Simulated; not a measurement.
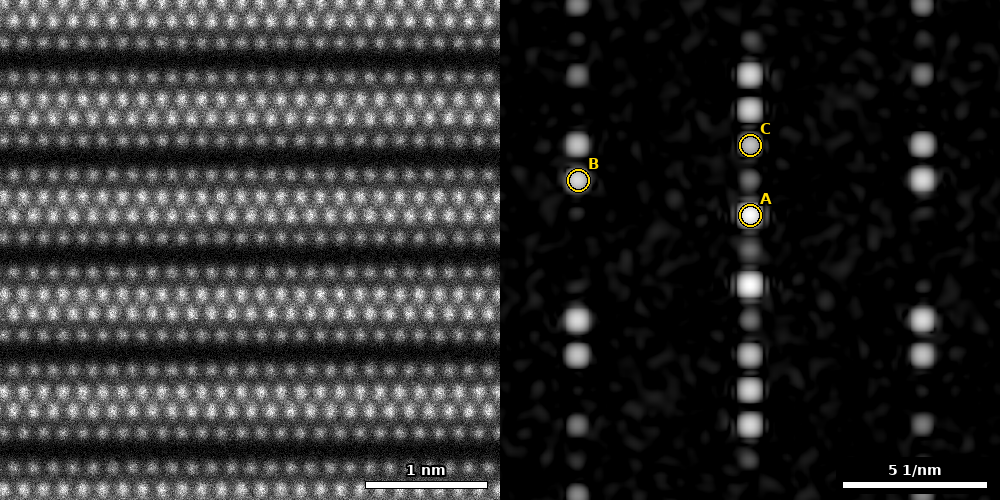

iDPC-like image of a crystal. Simulated as the projected potential of neutral atoms (B = 0.8 Å²) blurred by a 0.50 Å probe, the thin-sample limit of integrated differential phase contrast. The display is stretched by a gamma of 0.8; percentages refer to the linear signal. Shot noise was added.

The right panel is the modulus of the image's Fourier transform on a logarithmic scale.

Question: Which lattice spacings do the marked spots stand for, and what angle do A and B enclose?

Answer: A: 8.2 Å, B: 1.5 Å, C: 2.7 Å; A and B enclose about 68°.

The crystal is TiClO (Pmmn, No. 59) along [210]; the spots are (0 0 -1), (-1 2 -2) and (0 0 -3). Model: the end point of a relaxation with DFT, PAW plane waves, r2scan.

The run behind this (6 atoms in its input) took 1.8 min of wall time on 2 threads of Intel Xeon 6975P-C (Granite Rapids). The host was shared, and the program was a development build.
